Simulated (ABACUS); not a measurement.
Electronic-structure run of Ge (part 2 of 2)

Ge (I4₁/amd, 2 atoms in the cell); Kohn-Sham DFT of a periodic cell, r2SCAN, SG15 ONCV 1.2 PBE, no spin polarisation (ABACUS 3.10.1); cutoff 1360.57 eV, 8×8×8 k-mesh, fermi-dirac of 0.05 eV. The structure derives from a Materials Project entry.

Geometry of the input (Å; fractional positions):
```
-2.5745  2.5745  1.3974
2.5745  -2.5745  1.3974
2.5745  2.5745  -1.3974
Ge 0.5000  0.5000  0.0000
Ge 0.2500  0.7500  0.5000
```

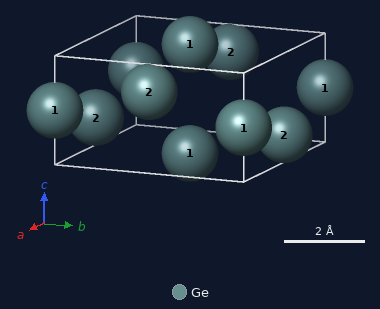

Figure 1. The structure as given in the input (spheres-only view of the cell 2 times as large as that of the calculation, set on its symmetry axes, seen slightly off an axis; atoms are numbered from 1 in the order of the input).

**What the program printed, continued**
```
----------------------------------------------------------
 E_KohnSham     -281.2858220147      -3827.0899460137
 E_Harris       -281.2802665106      -3827.0143595029
 E_Fermi        1.0246785490         13.9414668846
----------------------------------------------------------

 LCAO ALGORITHM --------------- ION=   1  ELEC=   6--------------------------------

 Density error is 1.13489907379e-05
----------------------------------------------------------
     Energy           Rydberg                 eV
----------------------------------------------------------
 E_KohnSham     -281.2858224320      -3827.0899516915
 E_Harris       -281.2845132681      -3827.0721396028
 E_Fermi        1.0246823945         13.9415192056
----------------------------------------------------------

 LCAO ALGORITHM --------------- ION=   1  ELEC=   7--------------------------------

 Density error is 6.79714801051e-06
----------------------------------------------------------
     Energy           Rydberg                 eV
----------------------------------------------------------
 E_KohnSham     -281.2858224386      -3827.0899517816
 E_Harris       -281.2860439236      -3827.0929652391
 E_Fermi        1.0247038452         13.9418110573
----------------------------------------------------------

 LCAO ALGORITHM --------------- ION=   1  ELEC=   8--------------------------------

 Density error is 9.99334194582e-07
----------------------------------------------------------
     Energy           Rydberg                 eV
----------------------------------------------------------
 E_KohnSham     -281.2858224386      -3827.0899517817
 E_Harris       -281.2858141310      -3827.0898387500
 E_Fermi        1.0247005709         13.9417665078
----------------------------------------------------------

 LCAO ALGORITHM --------------- ION=   1  ELEC=   9--------------------------------

 Density error is 3.79514517062e-08
----------------------------------------------------------
     Energy           Rydberg                 eV
----------------------------------------------------------
 E_KohnSham     -281.2858224388      -3827.0899517837
 E_KS(sigma->0) -281.2855222102      -3827.0858669639
 E_Harris       -281.2858242904      -3827.0899769765
 E_band         -10.4883039571       -142.7006961729
 E_one_elec     -83.4884807236       -1135.9190552044
 E_Hartree      59.3618366628        807.6592223596
 E_xc           -33.0757088152       -450.0181052754
 E_Ewald        -224.0828691056      -3048.8038440238
 E_entropy(-TS) -0.0006004572        -0.0081696397
 E_descf        0.0000000000         0.0000000000
 E_exx          0.0000000000         0.0000000000
 E_Fermi        1.0247005617         13.9417663825
----------------------------------------------------------

 charge density convergence is achieved
 final etot is -3827.0899518 eV
 EFERMI = 13.941766382 eV

 STATE ENERGY(eV) AND OCCUPATIONS    NSPIN == 1
 1/59 kpoint (Cartesian) = 0.0000 0.0000 0.0000 (1071 pws)
       1       -10.6280     0.00390625
       2       -10.5602     0.00390625
       3       -10.5366     0.00390625
       4       -10.5252     0.00390625
       5       -10.3998     0.00390625
       6       -10.3998     0.00390625
       7       -10.3934     0.00390625
       8       -10.3934     0.00390625
       9       -10.3288     0.00390625
      10       -10.2550     0.00390625
      11     0.00954659     0.00390625
      12        9.52340     0.00390625
      13        11.4507     0.00390625
      14        11.4507     0.00390625
      15        18.0562    7.14928e-39
      16        21.9959    4.30986e-73
      17        21.9959    4.30986e-73
      18        22.4937    2.04586e-77
      19        22.5836    3.38608e-78
      20        26.5722        0.00000
      21        27.7190        0.00000
      22        28.5919        0.00000
      23        30.5030        0.00000
      24        30.5030        0.00000

 2/59 kpoint (Cartesian) = 0.024277 0.0000 -0.044726 (1063 pws)
       1       -10.6204      0.0312500
       2       -10.5372      0.0312500
       3       -10.5275      0.0312500
       4       -10.4975      0.0312500
       5       -10.4175      0.0312500
       6       -10.4130      0.0312500
       7       -10.3963      0.0312500
       8       -10.3961      0.0312500
       9       -10.3330      0.0312500
      10       -10.2624      0.0312500
      11       0.398861      0.0312500
      12        9.07956      0.0312500
      13        11.4760      0.0312500
      14        12.6211      0.0312500
      15        18.8310    1.06583e-44
      16        19.5084    1.39298e-50
      17        20.0542    2.52984e-55
      18        21.2411    1.24114e-65
      19        21.8526    6.05035e-71
      20        26.3825        0.00000
      21        27.2198        0.00000
      22        27.8649        0.00000
      23        29.9256        0.00000
      24        31.7426        0.00000

 3/59 kpoint (Cartesian) = 0.048553 0.0000 -0.089451 (1055 pws)
       1       -10.6003      0.0312500
       2       -10.5063      0.0312500
       3       -10.4955      0.0312500
       4       -10.4638      0.0312500
       5       -10.4485      0.0312500
       6       -10.4133      0.0312500
       7       -10.4104      0.0312500
       8       -10.3926      0.0312500
       9       -10.3446      0.0312500
      10       -10.2793      0.0312500
      11        1.58080      0.0312500
      12        8.81315      0.0312500
      13        11.6799      0.0312500
      14        14.5156    3.24006e-07
      15        15.4399    3.03261e-15
      16        16.6738    5.82062e-26
      17        19.6629    6.33946e-52
      18        19.8658    1.09448e-53
      19        21.5961    1.02453e-68
      20        23.9724        0.00000
      21        25.7671        0.00000
      22        29.0409        0.00000
      23        33.5237        0.00000
      24        34.8540        0.00000

 4/59 kpoint (Cartesian) = 0.072830 0.0000 -0.13418 (1050 pws)
       1       -10.5804      0.0312500
       2       -10.5004      0.0312500
       3       -10.4939      0.0312500
       4       -10.4799      0.0312500
       5       -10.4570      0.0312500
       6       -10.4327      0.0312500
       7       -10.3690      0.0312500
       8       -10.3602      0.0312500
       9       -10.3356      0.0312500
      10       -10.2976      0.0312500
      11        3.50578      0.0312500
      12        8.74529      0.0312500
      13        11.3912      0.0312500
      14        12.1569      0.0312500
      15        13.5219      0.0312430
      16        17.5312    2.07753e-33
      17        17.9774    2.76433e-37
      18        19.0292    2.02078e-46
      19        22.9697    1.20093e-80
      20        24.5069        0.00000
      21        27.0117        0.00000
      22        29.8377        0.00000
      23        31.5488        0.00000
      24        34.8039        0.00000

 5/59 kpoint (Cartesian) = 0.097107 0.19421 0.17890 (1086 pws)
       1       -10.5703      0.0156250
       2       -10.5158      0.0156250
       3       -10.5082      0.0156250
       4       -10.4754      0.0156250
       5       -10.4470      0.0156250
       6       -10.4411      0.0156250
       7       -10.3694      0.0156250
       8       -10.3338      0.0156250
       9       -10.3278      0.0156250
      10       -10.2976      0.0156250
      11        5.41508      0.0156250
      12        7.24350      0.0156250
      13        11.1292      0.0156250
      14        11.8110      0.0156250
      15        12.5060      0.0156250
      16        17.0058    3.80318e-29
      17        17.7508    1.28545e-35
      18        19.7683    3.84374e-53
      19        23.8342    1.86036e-88
      20        26.6075        0.00000
      21        27.4915        0.00000
      22        28.9408        0.00000
      23        29.4956        0.00000
      24        33.1288        0.00000

 6/59 kpoint (Cartesian) = 0.024277 0.024277 -0.089451 (1059 pws)
       1       -10.6070      0.0312500
       2       -10.5115      0.0312500
       3       -10.4918      0.0312500
       4       -10.4535      0.0312500
       5       -10.4388      0.0312500
       6       -10.4298      0.0312500
       7       -10.4177      0.0312500
       8       -10.3930      0.0312500
       9       -10.3397      0.0312500
      10       -10.2720      0.0312500
      11        1.40472      0.0312500
      12        9.29479      0.0312500
      13        12.5939      0.0312500
      14        13.4529      0.0312482
      15        15.8690    5.69273e-19
      16        16.1447    2.29349e-21
      17        19.8116    3.23832e-53
      18        20.3219    1.19554e-57
      19        20.9283    6.46263e-63
      20        24.1000        0.00000
      21        24.7166        0.00000
      22        29.7847        0.00000
      23        31.4127        0.00000
      24        36.2957        0.00000

[... levels at 53 further k points ...]

 correction force for each atom along direction 1 is 1.04000e-13
 correction force for each atom along direction 2 is 5.20122e-14
 correction force for each atom along direction 3 is -3.95916e-14
------------------------------------------------------------------------------------------
 TOTAL-FORCE (eV/Angstrom)
------------------------------------------------------------------------------------------
                       Ge1         0.0000000000         0.0000000000         0.0000000000
                       Ge2         0.0000000000         0.0000000000         0.0000000000
------------------------------------------------------------------------------------------

----------------------------------------------------------------
 TOTAL-STRESS (KBAR)
----------------------------------------------------------------
       -16.4363143556        -0.0000000000         0.0000000000
        -0.0000000000       -16.4363143556        -0.0000000000
        -0.0000000000         0.0000000000        33.0836633148
----------------------------------------------------------------
 TOTAL-PRESSURE: 0.070345 KBAR

 --------------------------------------------
 !FINAL_ETOT_IS -3827.0899517837278836 eV
 --------------------------------------------
```

**Standard output**
```
ABACUS v3.10.1

               Atomic-orbital Based Ab-initio Computation at UStc

 dft_functional readin is: MGGA_X_R2SCAN+MGGA_C_R2SCAN
 dft_functional in pseudopot file is: PBE
 Please make sure this is what you need

%%%%%%%%%%%%%%%%%%%%%%%%%%%%%%%%%%%%%%%%%%%%%%%%%%%%%%%%%%%%%%%%%%%%%%%%%%%%%%%%%%%%%%%%%%%%%%%%%%%%%%%%%
 Warning: the number of valence electrons in pseudopotential > 4 for Ge: [Ar] 3d10 4s2 4p2
 Pseudopotentials with additional electrons can yield (more) accurate outcomes, but may be less efficient.
 If you're confident that your chosen pseudopotential is appropriate, you can safely ignore this warning.
%%%%%%%%%%%%%%%%%%%%%%%%%%%%%%%%%%%%%%%%%%%%%%%%%%%%%%%%%%%%%%%%%%%%%%%%%%%%%%%%%%%%%%%%%%%%%%%%%%%%%%%%%

 UNIFORM GRID DIM        : 48 * 48 * 48
 UNIFORM GRID DIM(BIG)   : 12 * 12 * 12
func,idMGGA_X_R2SCAN 497
func,idMGGA_C_R2SCAN 498
 ---------------------------------------------------------
 Self-consistent calculations for electrons
 ---------------------------------------------------------
 SPIN    KPOINTS         PROCESSORS  THREADS     NBASE
 1       59              4           4           36
 ---------------------------------------------------------
 Use Systematically Improvable Atomic bases
 ---------------------------------------------------------
 ELEMENT ORBITALS        NBASE       NATOM       XC
 Ge      2s2p2d-7au      18          2
 ---------------------------------------------------------
 Initial plane wave basis and FFT box
 ---------------------------------------------------------
 -------------------------------------------
 SELF-CONSISTENT :
 -------------------------------------------
 START CHARGE      : atomic
 ITER       ETOT/eV          EDIFF/eV         DRHO         DKIN
 GE1     -3.82537201e+03   0.00000000e+00   2.7442e-02   8.4407e-01
 GE2     -3.82697998e+03  -1.60797076e+00   6.4941e-03   2.1472e-01
 GE3     -3.82708782e+03  -1.07842175e-01   3.9804e-03   5.4886e-03
 GE4     -3.82708986e+03  -2.04158826e-03   4.9743e-04   5.3174e-03
 GE5     -3.82708995e+03  -8.15200077e-05   3.0186e-04   1.5811e-03
 GE6     -3.82708995e+03  -5.67781614e-06   1.1349e-05   1.1112e-04
 GE7     -3.82708995e+03  -9.00509492e-08   6.7971e-06   2.4885e-05
 GE8     -3.82708995e+03  -1.70920160e-10   9.9933e-07   5.0713e-07
 GE9     -3.82708995e+03  -1.99999789e-09   3.7951e-08   5.6082e-07
----------------------------------------------------------------
 TOTAL-STRESS (KBAR)
----------------------------------------------------------------
       -16.4363143556        -0.0000000000         0.0000000000
        -0.0000000000       -16.4363143556        -0.0000000000
        -0.0000000000         0.0000000000        33.0836633148
----------------------------------------------------------------
 TOTAL-PRESSURE: 0.070345 KBAR
```

**File mulliken.txt**
```
 0
CALCULATE THE MULLIkEN ANALYSIS FOR EACH ATOM
 Total charge:	28
Decomposed Mulliken populations
0                             Zeta of Ge              Spin 1
s                                      0              1.6265
s                                      1              0.0909
SUM OVER M+Zeta                                       1.7174

pz                                     0              0.6844
px                                     0              0.6108
py                                     0              0.7672
SUM OVER M                                            2.0624
pz                                     1             -0.0283
px                                     1             -0.0337
py                                     1             -0.0274
SUM OVER M                                           -0.0894
SUM OVER M+Zeta                                       1.9730

dz^2                                   0              2.0015
dxz                                    0              2.0011
dyz                                    0              2.0012
dx^2-y^2                               0              2.0016
dxy                                    0              2.0006
SUM OVER M                                           10.0061
dz^2                                   1              0.0844
dxz                                    1              0.0459
dyz                                    1              0.0444
dx^2-y^2                               1              0.0980
dxy                                    1              0.0308
SUM OVER M                                            0.3035
SUM OVER M+Zeta                                      10.3096

SUM OVER M+Zeta+L                                    14.0000

Total Charge on atom:                 Ge             14.0000


1                             Zeta of Ge              Spin 1
s                                      0              1.6265
s                                      1              0.0909
SUM OVER M+Zeta                                       1.7174

pz                                     0              0.6844
px                                     0              0.6108
py                                     0              0.7672
SUM OVER M                                            2.0624
pz                                     1             -0.0283
px                                     1             -0.0337
py                                     1             -0.0274
SUM OVER M                                           -0.0894
SUM OVER M+Zeta                                       1.9730

dz^2                                   0              2.0015
dxz                                    0              2.0011
dyz                                    0              2.0012
dx^2-y^2                               0              2.0016
dxy                                    0              2.0006
SUM OVER M                                           10.0061
dz^2                                   1              0.0844
dxz                                    1              0.0459
dyz                                    1              0.0444
dx^2-y^2                               1              0.0980
dxy                                    1              0.0308
SUM OVER M                                            0.3035
SUM OVER M+Zeta                                      10.3096

SUM OVER M+Zeta+L                                    14.0000

Total Charge on atom:                 Ge             14.0000
```

**Key numbers**

| quantity | value |
| --- | --- |
| outcome | converged |
| space group (tolerance 0.01 Å) | I4₁/amd (141) |
| electrons treated | 28 |
| free energy | −3827.0900 eV |
| Fermi energy of the self-consistent step | 13.942 eV |
| gap on the k-point mesh | none (metallic) |
| pressure | 0.01 GPa |
| largest force (length of the vector) | under 0.001 eV/Å |
| hardware | 4 threads of AMD EPYC (Zen 3), 16 GiB of memory available, shared host |

Points of doubt noted for this run: home made orbitals.
